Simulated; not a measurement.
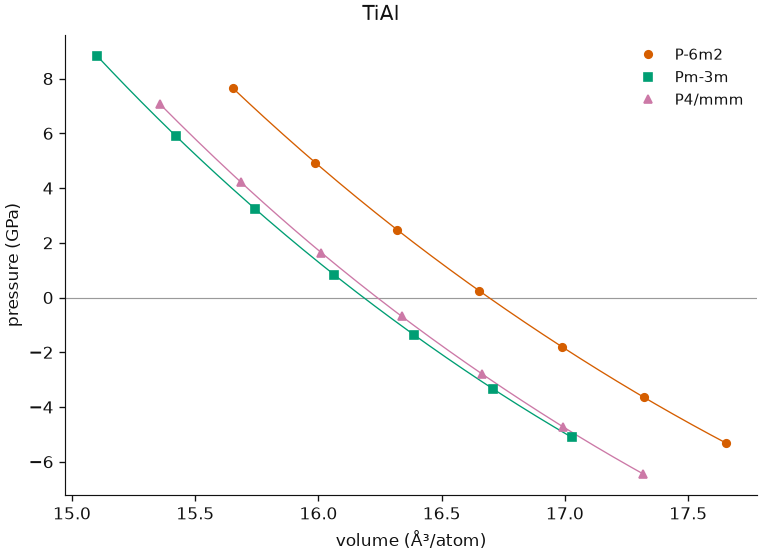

Plotted: pressure against volume, with one curve for each structure, for TiAl.

Computed with an electronic-structure code: all-electron LAPW DFT, no spin polarisation; energies at scaled volumes of the given cell, shape and fractions fixed, counted from the fit's minimum, third-order Birch-Murnaghan fit. Level: PBE.

| setting | value |
| --- | --- |
| occupations | Fermi–Dirac |
| smearing width | 0.05 eV |
| potentials | all electron LAPW, scalar relativistic |

Settings that differ: P-6m2: k mesh 11×11×6; Pm-3m: k mesh 8×8×8; P4/mmm: k mesh 9×9×7.

Tabulate the plotted points.

P-6m2:
```tsv
volume (Å³/atom)	pressure (GPa)
15.65	7.64
15.99	4.93
16.32	2.47
16.65	0.24
16.99	-1.79
17.32	-3.64
17.65	-5.31
```

Pm-3m:
```tsv
volume (Å³/atom)	pressure (GPa)
15.10	8.84
15.42	5.90
15.74	3.24
16.06	0.83
16.39	-1.35
16.71	-3.33
17.03	-5.11
```

P4/mmm:
```tsv
volume (Å³/atom)	pressure (GPa)
15.36	7.06
15.68	4.22
16.01	1.64
16.34	-0.69
16.67	-2.80
16.99	-4.72
17.32	-6.45
```

Caveats: the atomic fractions, and in a volume scan the shape, are frozen while scaling, which makes layered, chain and framework solids too stiff.

Run times: 3 timed runs behind this (PBE equation of state; inputs of 2 atoms) took 39 to 93 s of wall time each, on one thread of various AMD EPYC and Arm Neoverse processors. The hosts were shared with other jobs. The program was a development build.
